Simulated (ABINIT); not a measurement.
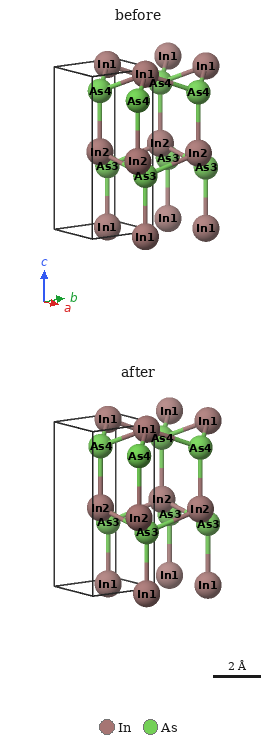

The structure of solid InAs (set up in P6_3mc) before (top) and after (bottom) a relaxation, at one scale.

Style: ball-and-stick. Shown: the cell of the calculation, repeated 2 × 2 × 1 with one cell outlined, slightly off an axis.

The run lets cell and atoms move.

The calculation used Kohn-Sham DFT of a periodic cell, PBE, PseudoDojo NC SR PBE v0.5 standard in ABINIT.

The input:
```
# Pseudopotentials
pp_dirpath "./"
pseudos "In.upf, As.upf"

# Structure
acell 3*1.0 Angstrom
rprim
     4.3113997005     0.0000000000     0.0000000000
    -2.1556998503     3.7337816665     0.0000000000
     0.0000000000     0.0000000000     7.0887855800
ntypat 2
znucl 49 33
natom 4
typat 1 1 2 2
chkprim 0
chksymtnons 0
tolsym 1.0e-6
xred
            1/3            2/3   0.0005881400
            2/3            1/3   0.5005881400
            1/3            2/3   0.3749118600
            2/3            1/3   0.8749118600

# Plane-wave basis
ecut 42.0
ecutsm 0.5

# k points
kptopt 1
ngkpt 5 5 3
nshiftk 1
shiftk 0.0 0.0 0.0

# Exchange and correlation
ixc 11

# Bands and occupations
nband 34
occopt 3
tsmear 0.00183747

# SCF cycle
nstep 80
tolvrs 1.0e-12

# Output
iomode 3
prteig 0
prtebands 0
prtwf 0
prtden 0

# Relaxation
ionmov 2
optcell 2
ntime 50
tolmxf 2.0e-5
dilatmx 1.08
```

Run as
```bash
abinit run.abi > log 2>&1
```

Question: What changed between the two?

Answer: The run was cut off at its time limit before it had confirmed the relaxation, so the last structure need not be the relaxed one. Over 5 geometry steps the energy falls by 7.6 meV per atom. Largest force component: 0.023 eV/Å at the start, 0.0032 eV/Å at the end. Pressure: 2.15 GPa at the start and −0.01 GPa at the end. The atoms keep their places relative to the cell (all moves are under 0.005 Å). The drawn cell changes as follows: a = b 4.311 → 4.372 Å (+1.4 %), c 7.089 → 7.180 Å (+1.3 %); the volume changes by +4.2 %. Among the contacts that change: In1–As4 2.644 → 2.681 Å, In1–As3 2.654 → 2.686 Å. The space group stays P6_3mc (No. 186).

Timing: the PBE cell relaxation behind this (4 atoms in its input) was stopped at its time limit after 25 min of wall time on one thread of Arm Neoverse V1. The host was shared, so the time is rough.
